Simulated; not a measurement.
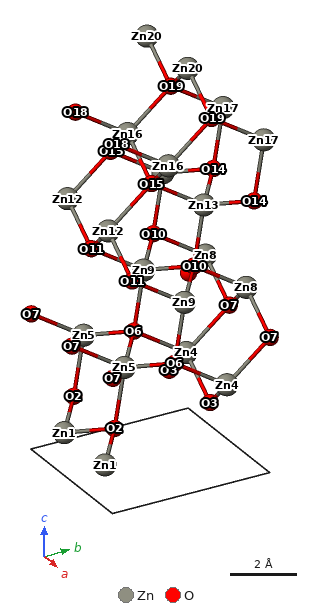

Reference structure: a (1 0 1) slab of ZnO as cut from the relaxed bulk. Style: ball-and-stick. Shown: the 2 × 1 repeat of the cell, outlined in the plane, without the vacuum, slightly off an axis.

The calculation used DFT PBEsol, scalar-relativistic, plane waves, PAW. Settings: plane-wave cutoff 420 eV; occupations gaussian; no spin polarisation. The k-mesh is chosen for each cell (12×12×6, 9×5×1). Smearing widths differ between the runs.

The variant: The atoms of the slab are relaxed at the bulk's in-plane cell.

Question: What does the calculation give for the changed structure?

Answer: The surface energy (mean of the two faces) falls from 2.21 to 1.59 J/m². The top spacing, between the Zn and O planes, goes from 1.12 to 0.11 Å (−90.1 %), the bottom one (Zn to O) from 0.52 to 0.14 Å (−73.6 %). The cell stays as it was. The atom that moves furthest relative to the layer's centre is Zn20 (1.21 Å at 57° to the normal (−c side)). By element the largest moves are Zn 1.21 Å, O 0.35 Å. Some distances before and after: O–Zn 3.238 → 1.952 to 2.303 Å, O–Zn 1.971 → 1.854 to 2.870 Å. New contacts form: O15–Zn17 (3.24 → 2.30 Å), O18–Zn20 (3.24 → 1.95 Å). Contacts break: Zn17–O19 (1.98 → 2.87 Å).

The changed structure in the same view:

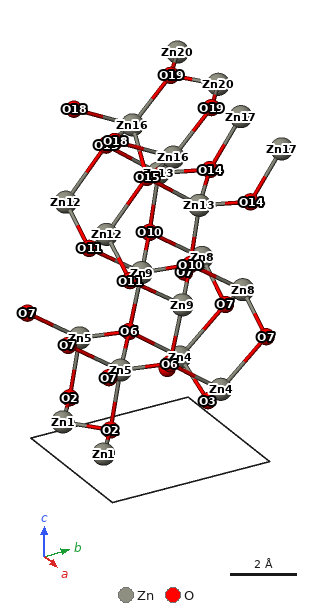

Wall times, where recorded: PBEsol single point (2 runs, 4 to 20 atoms), 2.5 to 88 s each; PBEsol relaxation (20 atoms), 24 min. They ran on 2 threads of AMD EPYC 9R45 (Zen 5) or Intel Xeon Platinum 8488C (Sapphire Rapids). The times give a sense of scale, and aren't a controlled comparison. The hosts were shared, and the program was a development build.
